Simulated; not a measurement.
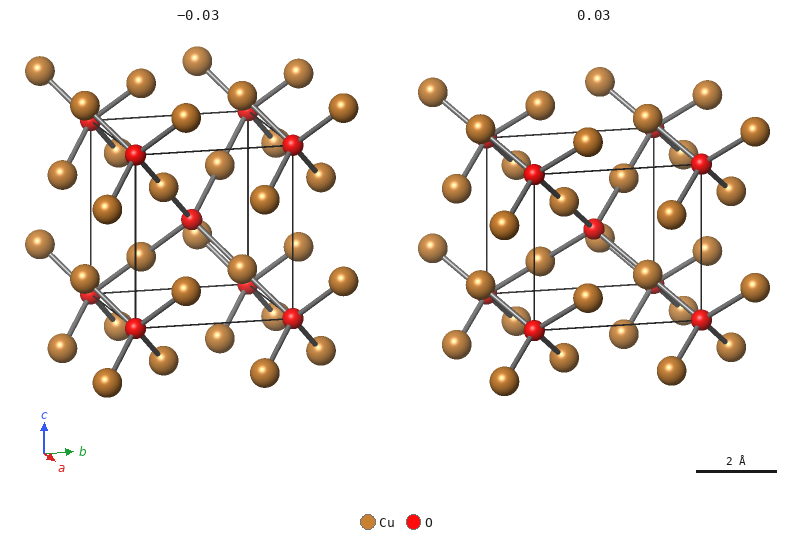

Crystalline Cu2O (set up in Pn-3m), under biaxial strain in the a–b plane (c relaxed, atoms fixed by symmetry), with energies (extrapolated to zero smearing) counted from the relaxed crystal, which is the row at zero. The picture shows the first and the last member. A ball-and-stick model of the cell of the calculation, seen slightly off an axis.

Computed with an electronic-structure code: DFT PBEsol, scalar-relativistic, plane waves, PAW. Settings: plane-wave cutoff 420 eV; k-point mesh 8 × 8 × 8; occupations gaussian; smearing width 0.02 eV; no spin polarisation; force threshold 0.008 eV/Å.

| strain | energy (meV/atom) | a (Å) | c (Å) | band gap (eV) |
| --- | --- | --- | --- | --- |
| −0.03 | 3.42 | 4.096 | 4.445 | 0.49 |
| −0.02 | 1.52 | 4.138 | 4.370 | 0.52 |
| −0.01 | 0.40 | 4.180 | 4.296 | 0.54 |
| 0.0 | 0.00 | 4.222 | 4.222 | 0.56 |
| 0.01 | ? | ? | ? | ? |
| 0.02 | 1.51 | 4.307 | 4.074 | 0.46 |
| 0.03 | 3.38 | 4.349 | 4.000 | 0.41 |

One row is withheld. What does the calculation give there?

Answer. A parabola through three neighbouring rows (0.0, 0.02, 0.03) gives, with Lagrange weights, (0.3333)(0.00) + (1.0000)(1.51) + (−0.3333)(3.38) = 0.38 meV/atom. The calculation gives 0.40 meV/atom (a = 4.265 Å, c = 4.148 Å). The estimate is 0.02 meV/atom too low. For the gap a parabola through the rows 0.0, 0.02, 0.03 gives 0.51 eV, and the calculation 0.51 eV (semilocal gaps, lower than measured ones as a rule). From the first member to the last: Cu–O 1.825 → 1.834 Å.

The whole series:

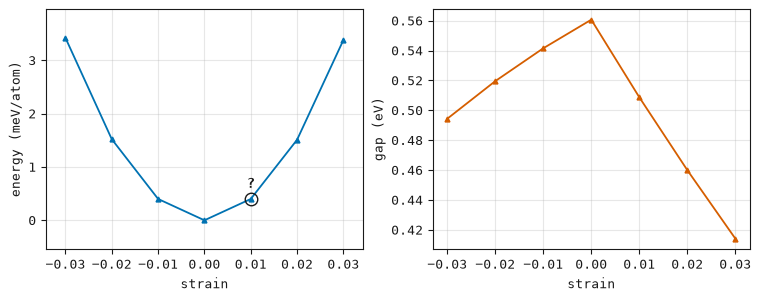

Whether another phase lies lower wasn't checked.

Wall time of the runs with 6 atoms in the input, where recorded: PBEsol single point, 10 s; PBEsol cell relaxation (6 runs), 2.2 to 3.1 min each. They ran on one thread of Arm Neoverse V1. Launch command: `dft run input.yaml --threads 1 --pin off --max-ram 2560MiB --backend cpu --events-out ev --progress --plain --runs-dir out`. Each time covers all that its run computed. The hosts were shared, so the times are rough. The program was a development build.
